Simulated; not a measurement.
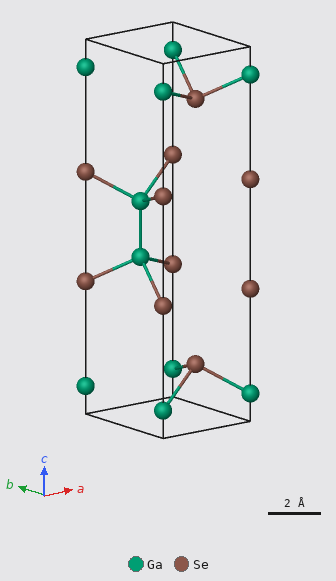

Normal modes of crystalline GaSe, at the zone centre. Style: ball-and-stick. Shown: the cell of the calculation, from a free direction.

All numbers below come from DFT PBEsol, scalar-relativistic, plane waves, PAW.

The input:
```yaml
crystal:
  lattice:
    - [3.7471515776, 0.0, 0.0]
    - [-1.8735757888, 3.245128458, 0.0]
    - [0.0, 0.0, 16.3378208622]
  atoms:
    - { symbol: Ga, position: [0.3333333333, 0.6666666667, 0.4255625491] }
    - { symbol: Ga, position: [0.3333333333, 0.6666666667, 0.5744374509] }
    - { symbol: Ga, position: [0.0, 0.0, 0.0744292738] }
    - { symbol: Ga, position: [0.0, 0.0, 0.9255707262] }
    - { symbol: Se, position: [0.6666666667, 0.3333333333, 0.1461507981] }
    - { symbol: Se, position: [0.6666666667, 0.3333333333, 0.8538492019] }
    - { symbol: Se, position: [0.0, 0.0, 0.3538521066] }
    - { symbol: Se, position: [0.0, 0.0, 0.6461478934] }
basis:
  ecutwfc: 420
kpoints:
  mp_grid: { grid: [12, 12, 2] }
hamiltonian:
  xc: pbesol
scf:
  occupations: { method: fixed }
output:
  eigenvalues: true
phonons:
  method: dfpt
  dielectric: true
  rigid_motions: translations
  eigenvectors: true
```

Launched with:
```bash
dft run input.yaml --threads 2 --pin off --max-ram 7168MiB --backend cpu --events-out ev --progress --plain --runs-dir out
```

Frequencies are those without the non-analytic (LO–TO) term.

**List the optical modes.**

The calculation's cell holds 8 atoms, so there are 21 optical modes, in 13 levels when close ones are counted together. The lowest is so near zero that its sign isn't certain.

| level | symmetry | frequency (cm⁻¹) | activity |
| --- | --- | --- | --- |
| 1 | E′ | 13 | infrared- and Raman-active |
| 2 | A₂″ | 21 | infrared-active |
| 3 | E″ | 54 | Raman-active |
| 4 | E″ | 55 | Raman-active |
| 5 | A₁′ | 125 | Raman-active |
| 6 | A₁′ | 127 | Raman-active |
| 7 | E″ | 204 | Raman-active |
| 8 | E″ | 204 | Raman-active |
| 9 | E′ | 209 | infrared- and Raman-active |
| 10 | E′ | 210 | infrared- and Raman-active |
| 11 | A₂″ | 236 | infrared-active |
| 12 | A₂″ | 242 | infrared-active |
| 13 | two close modes | 304 | not assigned |

The displacement patterns (one member of each degenerate set), 6 of the levels:

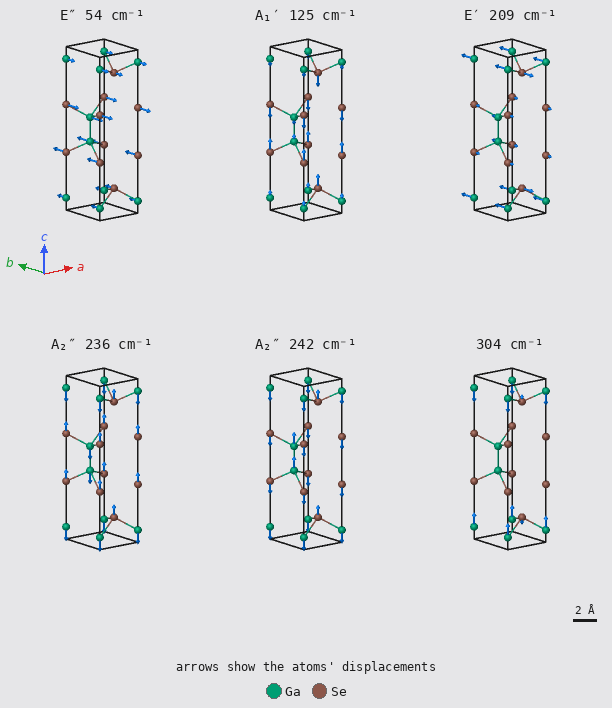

Cost: the PBEsol phonon run behind this needed 43 min of wall time on 2 threads of Arm Neoverse N1, with a peak memory of 4.4 GiB. The host was shared, and the program was a development build.
